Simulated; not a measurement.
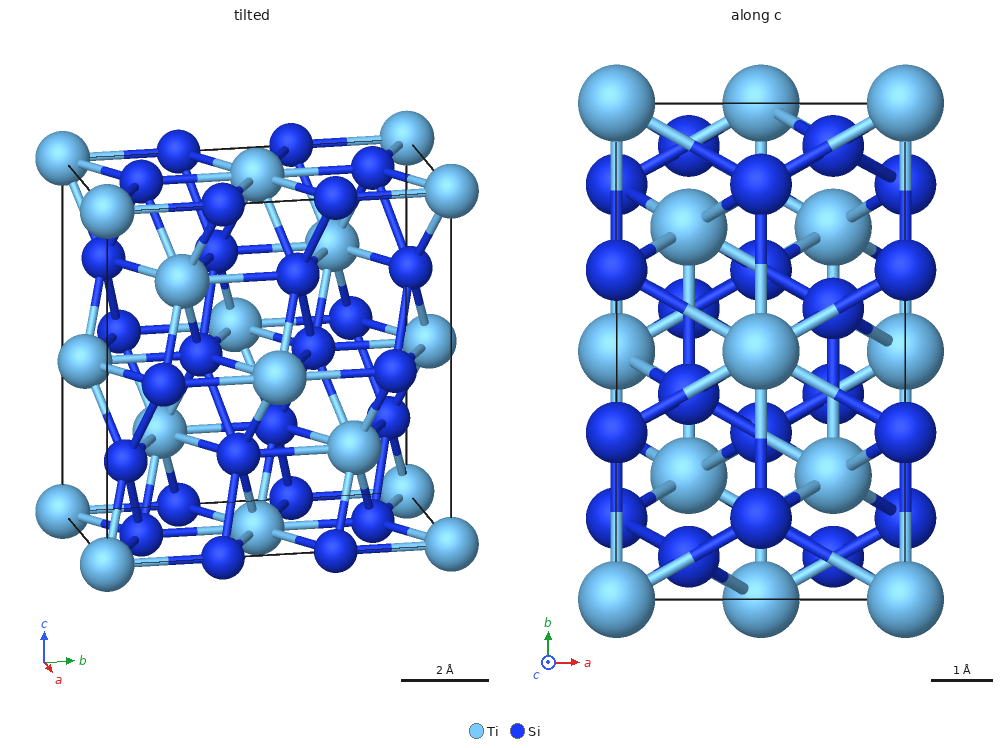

Crystal structure, ball-and-stick style, seen slightly off an axis and along the c axis. The conventional unit cell is outlined; an atom on or near a face, edge or corner is repeated at each equivalent position. Cell: a = 4.76 Å, b = 8.18 Å, c = 8.50 Å, α = 90.00°, β = 90.00°, γ = 90.00°.

The starting point was a structure as deposited in the Crystallography Open Database. Earlier steps of the study may have refined or changed the cell and positions. It went into a calculation with the program.

Question: Summary of the structure:

Answer: Its composition is TiSi2. Its lattice is face-centred orthorhombic, its space group Fddd (No. 70). Content of the cell: 8 Ti, 16 Si (Z = 8). Numbers of contacts at bonding distance: Ti 10 and Si 7. Some metal-metal contacts may not be counted.

Electronic-structure method: DFT PBEsol, scalar-relativistic, plane waves, PAW. Parameters: wavefunction cutoff 420 eV, k-points about 0.17 Å⁻¹ apart, Gaussian smearing of 0.1 eV, no spin polarisation.

Question: What does the calculation say: metal or gapped?

Answer: No gap: in this calculation bands cross the Fermi level.

Question: List the Bader charges.

Answer: Ti +1.09 e; Si -0.54 e.

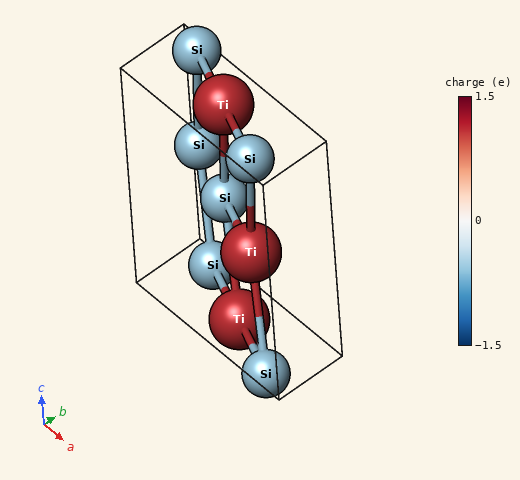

The atoms coloured by those charges. The run's cell of 6 atoms is drawn in a reduced setting, so axes and origin can differ from the first picture.

Question: Can this geometry be taken as optimised?

Answer: Yes. All forces vanish to within 0.01 eV/Å. The pressure is 0.0 GPa, close to zero.

Cost: a run of the PBEsol single point behind this (6 atoms in its input) needed 92 s on 2 threads of Arm Neoverse V1, with a peak memory of 1 GiB. Command: `dft run input.yaml --threads 2 --pin off --max-ram 5120MiB --backend cpu --events-out ev --progress --plain --runs-dir out`. The host was shared with other jobs. The program was a development build.
